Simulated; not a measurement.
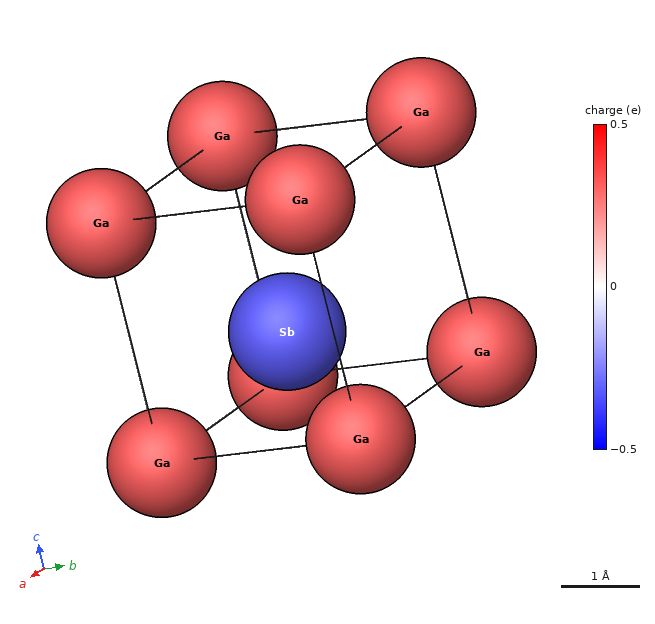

This spheres-only model is shown slightly off an axis. The lines enclose the simulation cell; boundary atoms appear with their images. The atoms of this GaSb cell are coloured by their Bader charge.

Electronic-structure method: unnamed code, DFT PBEsol, scalar-relativistic, plane waves, PAW. Parameters: a 420 eV plane-wave basis, 12×12×12 k-mesh, Gaussian smearing of 0.1 eV, no spin polarisation.

**What charges do the elements carry?**

Most positive: Ga; most negative: Sb. Charges: about Ga +0.3 e; Sb -0.3 e.

The structure comes from a structure as deposited in the Crystallography Open Database. Earlier steps of the study, as a rule a relaxation of our own, may have changed the cell and positions, so they can lie some per cent off the listed ones. A calculation with the program used it as input.

Time and hardware: a run of the PBEsol single point behind this (2 atoms in its input) took 30 s of wall time on one thread of Intel Xeon Platinum 8488C (Sapphire Rapids), with a peak memory of 0.45 GiB. The host was shared, and the program was a development build.
